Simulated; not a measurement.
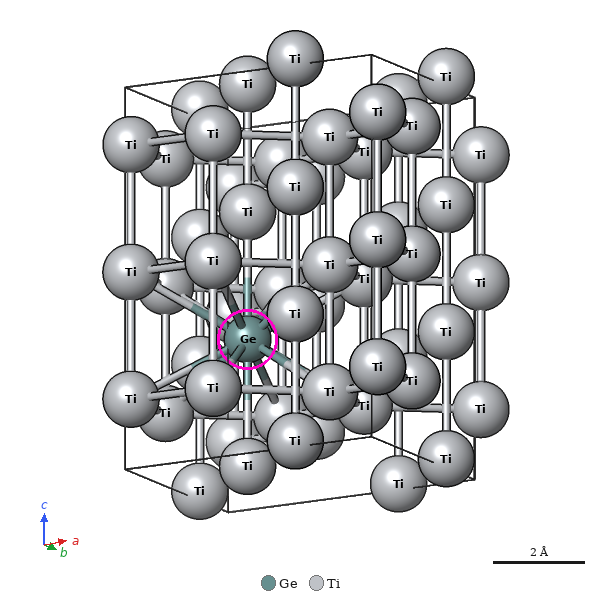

Crystal structure, ball-and-stick style, seen from a general direction. Thin lines show the supercell, with boundary atoms drawn in all their periodic places. The host is Ti, in a cell of 27 sites, and the cell is neutral. A ring marks the defect's site.

**Spot the defect.**

Germanium on a titanium site (a substitutional impurity). It is bonded to 14 Ti at about 2.8 to 3.0 Å. Not all metal-metal contacts are counted.

The atoms were relaxed in the host's cell with the program, DFT PBE, scalar-relativistic, plane waves, PAW.

Time and hardware: the PBE relaxation behind this took 40 s (wall time) on 4 threads of AMD EPYC 7R43 (Zen 3). Shared machine; development build.
